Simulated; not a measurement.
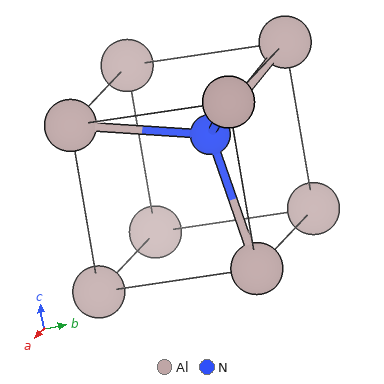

System: AlN, space group F-43m (No. 216). The picture shows the cell.

Starting cell:
```yaml
crystal:
  lattice:
    - [0.00000, 2.20159, 2.20159]
    - [2.20159, 0.00000, 2.20159]
    - [2.20159, 2.20159, 0.00000]
  atoms:
    - { symbol: Al, position: [0.00000, 0.00000, 0.00000] }
    - { symbol: N, position: [0.75000, 0.75000, 0.75000] }
```

Computed with an electronic-structure code: biaxial strain in the xy plane and strain along z of a crystal, fractional coordinates fixed, by plane-wave density functional theory with PAW datasets, free energies less that of the undisturbed cell, pressure positive in compression. Level: PBE, no spin polarisation.

```
       setting                   value
   wave cutoff                  420 eV
        k mesh                10×10×10
   occupations                Gaussian
smearing width                 0.05 eV
       k shift  (0, 0, 0) (mesh steps)
         start                 relaxed
```

Predict the map of the energy change and pressure over strain zz and strain xx = yy. The grid: strain zz −0.03, −0.015, 0, 0.015, 0.03 ; strain xx = yy −0.03, −0.015, 0, 0.015, 0.03.

At the origin the energy is lower than all eight neighbouring grid points, so a minimum lies at or close to the given structure. The energy change is least, 0.00 meV/atom, at strain zz of 0 and strain xx = yy of 0, and largest, 56.84 meV/atom, at strain zz of −0.03 and strain xx = yy of −0.03. Near the origin the softest direction lies along strain zz, turned by about 23° so that strain xx = yy takes the opposite sign; the curvature across the valley is 6.2 times that along it. The pressure is least, −14.34 GPa, at strain zz of 0.03 and strain xx = yy of 0.03, and largest, 21.03 GPa, at strain zz of −0.03 and strain xx = yy of −0.03.

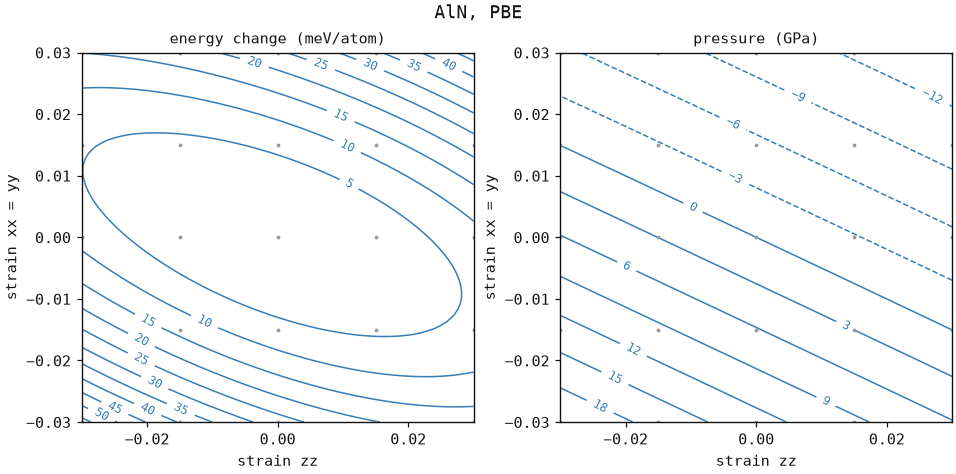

Run times: 25 of the runs behind this (PBE single point; inputs of 2 atoms) needed 0.45 to 1.2 s of wall time each (median 0.76 s), on 1 to 2 threads of AMD EPYC 7R43 (Zen 3) or Intel Xeon Platinum 8488C (Sapphire Rapids). Launch command of the longest: `dft run input.yaml --threads 2 --pin off --max-ram 5120MiB --backend cpu --events-out ev --progress --plain --runs-dir out`. The hosts were shared with other jobs. The program was a development build.
